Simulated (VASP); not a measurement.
# Run report: MoSe2, single-point calculation (part 1 of 2)

MoSe2 (P-3m1, 6 atoms in the cell), computed with Kohn-Sham DFT of a periodic cell, LDA, VASP PAW LDA potentials, recommended, no spin polarisation (VASP 6.6.1).

The structure derives from a Materials Project entry.

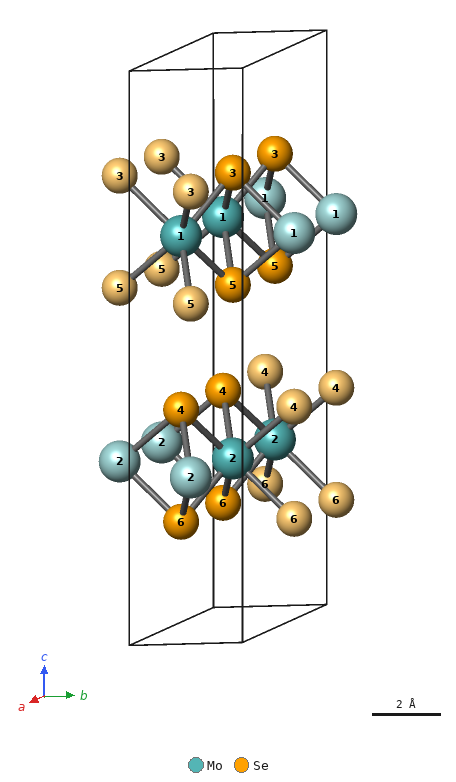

Fig. 1: The input geometry (ball-and-stick view of the 2 × 1 repeat of the cell, with the vacuum cut short, seen slightly off an axis; neighbours outside the cell are drawn fainter; atoms are numbered from 1 in the order of the input).

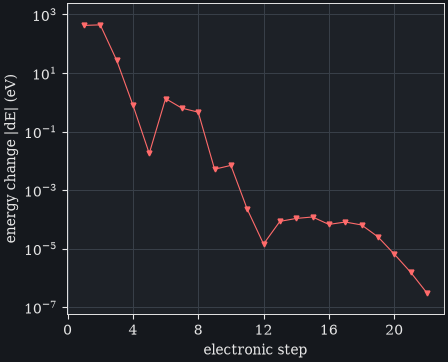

Fig. 2: Convergence of the self-consistent field: energy change |dE| against the electronic step. It takes 22 electronic steps. The density is held fixed in the first few steps, and dE rises again when its update begins.

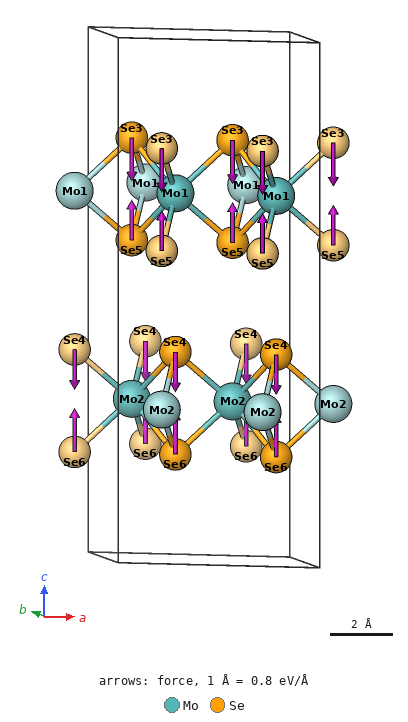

Fig. 3: Forces on the atoms as pink arrows (ball-and-stick view of the 2 × 1 repeat of the cell, with the vacuum cut short, seen slightly off an axis; neighbours outside the cell are drawn fainter; atoms are numbered from 1 in the order of the input); the smallest are left out. The largest act on Se3, Se6 (1.16 eV/Å); Se4, Se5 (1.07 eV/Å). The geometry is not a stationary point of this energy.

These pictures come from the run below.

## INCAR
```
PREC = Accurate ; ENCUT = 520
EDIFF = 1E-6 ; ISMEAR = 1
SIGMA = 0.175 ; LREAL = False
LASPH = True ; NELM = 100
ALGO = Normal ; ISIF = 2
LWAVE = False ; LCHARG = False
GGA = CA ; NBANDS = 35
```

## KPOINTS
```
regular mesh
0
Gamma
  8 8 1
```

## POSCAR
```
MoSe2
1.0
    3.3861984189      0.0000000000      0.0000000000
   -1.6930986996      2.9325339289      0.0000000000
    0.0000000000      0.0000000000     23.3428191713
Mo Se
2 4
Direct
    0.6666666667      0.3333333333      0.1480370000
    0.3333333333      0.6666666667      0.8519630000
    0.3333333333      0.6666666667      0.2202380000
    0.6666666667      0.3333333333      0.9242390000
    0.3333333333      0.6666666667      0.0757610000
    0.6666666667      0.3333333333      0.7797620000
```

Launch command:
```bash
cat potpaw_LDA.64/Mo_sv/POTCAR potpaw_LDA.64/Se/POTCAR > POTCAR
mpirun -np 1 vasp_std > vasp.out
```

## OSZICAR
```
N       E                     dE             d eps       ncg     rms          rms(c)
DAV:   1     0.422548311374E+03    0.42255E+03   -0.26973E+04   836   0.127E+03
DAV:   2    -0.187463943350E+02   -0.44129E+03   -0.42786E+03   880   0.313E+02
DAV:   3    -0.462707327153E+02   -0.27524E+02   -0.27008E+02   845   0.690E+01
DAV:   4    -0.470741502569E+02   -0.80342E+00   -0.79826E+00   847   0.116E+01
DAV:   5    -0.470919909609E+02   -0.17841E-01   -0.17827E-01   850   0.163E+00    0.222E+01
DAV:   6    -0.457545333593E+02    0.13375E+01   -0.11209E+01   747   0.216E+01    0.751E+00
DAV:   7    -0.451262554155E+02    0.62828E+00   -0.74893E+00   761   0.166E+01    0.637E+00
DAV:   8    -0.446670442334E+02    0.45921E+00   -0.89342E-01   759   0.638E+00    0.149E+00
DAV:   9    -0.446618783848E+02    0.51658E-02   -0.13377E-01   792   0.172E+00    0.853E-01
DAV:  10    -0.446549050428E+02    0.69733E-02   -0.20960E-02   794   0.102E+00    0.136E-01
DAV:  11    -0.446546822887E+02    0.22275E-03   -0.13756E-03   850   0.185E-01    0.511E-02
DAV:  12    -0.446546966310E+02   -0.14342E-04   -0.12384E-04   775   0.379E-02    0.419E-02
DAV:  13    -0.446547818443E+02   -0.85213E-04   -0.37611E-04   755   0.939E-02    0.423E-02
DAV:  14    -0.446548892705E+02   -0.10743E-03   -0.47588E-05   760   0.337E-02    0.129E-02
DAV:  15    -0.446550098593E+02   -0.12059E-03   -0.38283E-05   749   0.230E-02    0.945E-03
DAV:  16    -0.446550769492E+02   -0.67090E-04   -0.42421E-06   722   0.725E-03    0.560E-03
DAV:  17    -0.446551579887E+02   -0.81040E-04   -0.35720E-06   671   0.452E-03    0.264E-03
DAV:  18    -0.446552224330E+02   -0.64444E-04   -0.27562E-06   652   0.468E-03    0.171E-03
DAV:  19    -0.446552478400E+02   -0.25407E-04   -0.99456E-07   591   0.218E-03    0.159E-03
DAV:  20    -0.446552543904E+02   -0.65504E-05   -0.32203E-07   559   0.196E-03    0.301E-04
DAV:  21    -0.446552559680E+02   -0.15776E-05   -0.72917E-08   452   0.619E-04    0.152E-04
DAV:  22    -0.446552562754E+02   -0.30744E-06   -0.20689E-08   437   0.285E-04
   1 F= -.44655256E+02 E0= -.44657024E+02  d E =0.530297E-02
```

## Parts of OUTCAR
```
PREC = Accurate
   ENCUT = 520
   EDIFF = 1E-6
   ISMEAR = 1
   LREAL = False
   LASPH = True
   NELM = 100
   ISIF = 2
   GGA = CA

 ion  position               nearest neighbor table
   1  0.667  0.333  0.148-   3 2.58   3 2.58   3 2.58   5 2.58   5 2.58   5 2.58
   2  0.333  0.667  0.852-   6 2.58   6 2.58   6 2.58   4 2.58   4 2.58   4 2.58
   3  0.333  0.667  0.220-   1 2.58   1 2.58   1 2.58
   4  0.667  0.333  0.924-   2 2.58   2 2.58   2 2.58
   5  0.333  0.667  0.076-   1 2.58   1 2.58   1 2.58
   6  0.667  0.333  0.780-   2 2.58   2 2.58   2 2.58

  LATTYP: Found a hexagonal cell.
 ALAT       =     3.3861984189
 C/A-ratio  =     6.8935178284

  Lattice vectors:

 A1 = (   3.3861984189,   0.0000000000,   0.0000000000)
 A2 = (  -1.6930986996,   2.9325339289,   0.0000000000)
 A3 = (   0.0000000000,   0.0000000000,  23.3428191713)

Analysis of symmetry for initial positions (statically):
=====================================================================
 Subroutine PRICEL returns:
 Original cell was already a primitive cell.

 Routine SETGRP: Setting up the symmetry group for a
 hexagonal supercell.

 Subroutine GETGRP returns: Found 12 space group operations
 (whereof 12 operations were pure point group operations)
 out of a pool of 24 trial point group operations.

The static configuration has the point symmetry D_3d.

Analysis of symmetry for dynamics (positions and initial velocities):
=====================================================================
 Subroutine PRICEL returns:
 Original cell was already a primitive cell.

 Routine SETGRP: Setting up the symmetry group for a
 hexagonal supercell.

 Subroutine GETGRP returns: Found 12 space group operations
 (whereof 12 operations were pure point group operations)
 out of a pool of 24 trial point group operations.

The dynamic configuration has the point symmetry D_3d.

 Subroutine INISYM returns: Found 12 space group operations
 (whereof 12 operations are pure point group operations),
 and found     1 'primitive' translations

----------------------------------------------------------------------------------------

                                     Primitive cell

  volume of cell :     231.7975

  direct lattice vectors                    reciprocal lattice vectors
     3.386198419  0.000000000  0.000000000     0.295316422  0.170500960  0.000000000
    -1.693098700  2.932533929  0.000000000     0.000000000  0.341002022  0.000000000
     0.000000000  0.000000000 23.342819171     0.000000000  0.000000000  0.042839727

  length of vectors
     3.386198419  3.386198230 23.342819171     0.341002003  0.341002022  0.042839727

  position of ions in fractional coordinates (direct lattice)
     0.666666667  0.333333333  0.148037000
     0.333333333  0.666666667  0.851963000
     0.333333333  0.666666667  0.220238000
     0.666666667  0.333333333  0.924239000
     0.333333333  0.666666667  0.075761000
     0.666666667  0.333333333  0.779762000

  ion indices of the primitive-cell ions
   primitive index   ion index
                 1           1
                 2           2
                 3           3
                 4           4
                 5           5
                 6           6

----------------------------------------------------------------------------------------

 KPOINTS: regular mesh

Automatic generation of k-mesh.
 Grid dimensions read from file:
 generate k-points for:    8    8    1

 Generating k-lattice:

  Cartesian coordinates                     Fractional coordinates (reciprocal lattice)
     0.036914553  0.021312620  0.000000000     0.125000000  0.000000000  0.000000000
     0.000000000  0.042625253  0.000000000     0.000000000  0.125000000  0.000000000
     0.000000000  0.000000000  0.042839727     0.000000000  0.000000000  1.000000000

  Length of vectors
     0.042625250  0.042625253  0.042839727

  Shift w.r.t. Gamma in fractional coordinates (k-lattice)
     0.000000000  0.000000000  0.000000000

 Subroutine IBZKPT returns following result:
 ===========================================

 Found     10 irreducible k-points:

 Following reciprocal coordinates:
            Coordinates               Weight
  0.000000  0.000000  0.000000      1.000000
  0.125000  0.000000  0.000000      6.000000
  0.250000  0.000000  0.000000      6.000000
  0.375000  0.000000  0.000000      6.000000
  0.500000  0.000000  0.000000      3.000000
  0.125000  0.125000  0.000000      6.000000
  0.250000  0.125000  0.000000     12.000000
  0.375000  0.125000  0.000000     12.000000
  0.250000  0.250000  0.000000      6.000000
  0.375000  0.250000  0.000000      6.000000
   k-points           NKPTS =     10   k-points in BZ     NKDIM =     10   number of bands    NBANDS=     35
   number of dos      NEDOS =    301   number of ions     NIONS =      6
   total plane-waves  NPLWV = 141120
   dimension x,y,z NGX =    28 NGY =   28 NGZ =  180
   dimension x,y,z NGXF=    56 NGYF=   56 NGZF=  360
   ions per type =               2   4
   NGX,Y,Z   is equivalent  to a cutoff of  13.75, 13.75, 12.82 a.u.
   NGXF,Y,Z  is equivalent  to a cutoff of  27.49, 27.49, 25.64 a.u.
 SYSTEM =  unknown system
   PREC   = accura    normal or accurate (medium, high low for compatibility)
   ISTART =      0    job   : 0-new  1-cont  2-samecut
   ICHARG =      2    charge: 1-file 2-atom 10-const
   ISPIN  =      1    spin polarized calculation?
   LNONCOLLINEAR =      F non collinear calculations
   LSORBIT =      F    spin-orbit coupling
   LASPH  =      T    aspherical Exc in radial PAW
   ENCUT  =  520.0 eV  38.22 Ry    6.18 a.u.   6.30  6.30 43.40*2*pi/ulx,y,z
   NELM   =    100;   NELMIN=  2; NELMDL= -5     # of ELM steps
   EDIFF  = 0.1E-05   stopping-criterion for ELM
   LREAL  =      F    real-space projection
   EDIFFG = 0.1E-04   stopping-criterion for IOM
   NSW    =      0    number of steps for IOM
   IBRION =     -1    ionic relax: 0-MD 1-quasi-New 2-CG
   NFREE  =      0    steps in history (QN), initial steepest desc. (CG)
   ISIF   =      2    stress and relaxation
   ISYM   =      2    0-nonsym 1-usesym 2-fastsym
   POTIM  = 0.5000    time-step for ionic-motion
   TEBEG  =    0.0;   TEEND  =   0.0 temperature during run
   PSTRESS=    0.0 pullay stress
   NELECT =      52.0000    total number of electrons
   NUPDOWN=      -1.0000    fix difference up-down
   EMIN   =  10.00;   EMAX   =-10.00  energy-range for DOS
   EFERMI =   0.00;   METHOD = LEGACY
   ISMEAR =     1;   SIGMA  =   0.17  broadening in eV -4-tet -1-fermi 0-gaus
   EFERMI_NEDOS =   21; number of points for ismear=-14 and -15
   IALGO  =     38    algorithm
   IMIX   =      4    mixing-type and parameters
     AMIX     =   0.40;   BMIX     =  1.00
     AMIX_MAG =   1.60;   BMIX_MAG =  1.00
  volume/ion in A,a.u.               =      38.63       260.71
  Fermi-wavevector in a.u.,A,eV,Ry     =   0.994733  1.879772 13.462869  0.989493
  Thomas-Fermi vector in A             =   2.126704
   LORBIT       =      0    0 simple, 1 ext, 2 COOP (PROOUT), +10 PAW based schemes
   GGA     = CA    functional components
   LHFCALC =     F    Hartree Fock is set to
   AEXX    =    0.0000 exact exchange contribution
   IVDW    =     0    specifies the selected vdW correction
   LEPSILON=     F    determine dielectric tensor
   LRPA    =     F    only Hartree local field effects (RPA)
 non-spin polarized calculation
 Methfessel and Paxton  Order N= 1 SIGMA  =   0.17
  energy-cutoff  :      520.00
  volume of cell :      231.80
 maximum number of plane-waves:      6279
 NGX is ok and might be reduce to    28
   NGX = 13   NGY = 13   NGZ = 87

 number of electron      52.0000004 magnetization

 Free energy of the ion-electron system (eV)
  ---------------------------------------------------
  ext. energy  EPLUGINS =         0.00000000
  ---------------------------------------------------
  free energy    TOTEN  =       -44.65525628 eV
```

Cost: the LDA single point behind this (6 atoms in its input) took 1.8 min (wall time) on one MPI rank of Intel Xeon Platinum 8488C (Sapphire Rapids). The host was shared with other jobs, which can slow a run.
